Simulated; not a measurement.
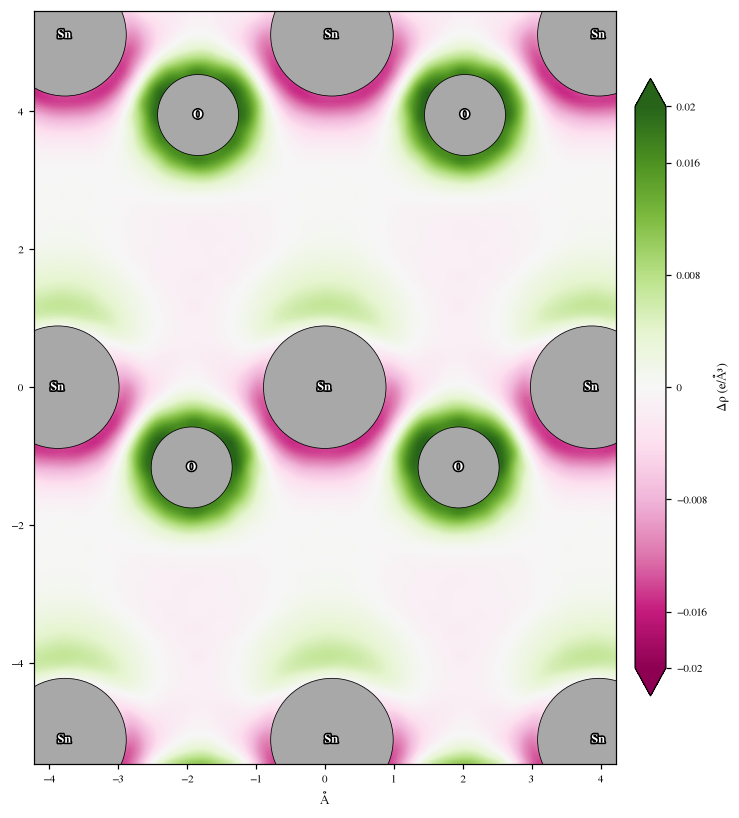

SnO. Difference of the valence pseudo-densities of two functionals at the same geometry, on the (010) plane of the calculation cell: r2SCAN less PBE.

Space group Cmce; a cell that goes back to a database of computed crystals (as listed there, or changed since), not necessarily the ambient phase.

Both computed with an electronic-structure code (plane waves, PAW), on the same k-point mesh. Grey discs cover the atomic cores.

What does the difference map show?

Against PBE, r2SCAN gives less density around Sn (−0.007 e/Å³ on average at 1.0 Å from the nucleus), more density around O (+0.015 e/Å³ on average at 0.7 Å from the nucleus) and a change of −0.007 e/Å³ at the midpoint of Sn–O.

Of two timed runs behind this (inputs of 8 atoms), the shorter took 50 s of wall time and the longer 88 s, on 2 threads of Intel Xeon at 2.5 GHz (Skylake/Cascade Lake). The hosts were shared with other jobs. The program was a development build.
